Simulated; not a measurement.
Read the following structure.

```xyz
3
Lattice="3.0243 0.0000 0.0000 -1.5122 2.6192 0.0000 0.0000 0.0000 17.3743" Properties=species:S:1:pos:R:3 pbc="T T T"
W     0.0000    1.7461    8.6872
S     1.5122    0.8731    7.0887
S     1.5122    0.8731   10.2856
```

> What would you see if this were drawn?

It has the composition WS2. The cell comprises 1 formula unit: 1 W, 2 S. W is surrounded by six S in a trigonal prismatic arrangement at 2.37 Å. S is linked to three W in a trigonal pyramidal arrangement at 2.37 Å. Some metal-metal contacts may not be counted. The contacts within bonding distance build WS2 layers parallel to (001).

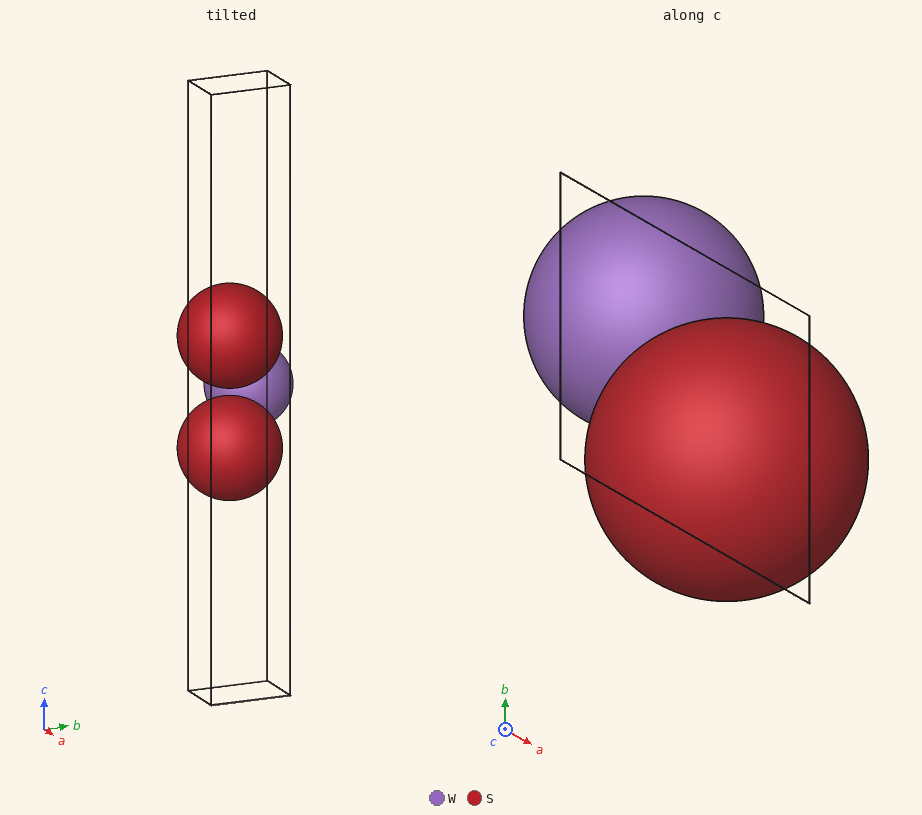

Shown here is a space-filling view of the crystal, taken slightly off an axis and along the c axis. One simulation cell is framed, with atoms on its boundary repeated. Colours: tungsten purple, sulfur red.

The model was built from a structure listed in the Materials Project. The cell was then strained or its atoms displaced on purpose. It was run through an electronic-structure code as a DFT input.

Timing: the PBEsol+D3(BJ) single point behind this (3 atoms in its input) took 9.2 s of wall time on one thread of Arm Neoverse V1, with a peak memory of 0.35 GiB. The host was shared, so the time is rough. The program was a development build.
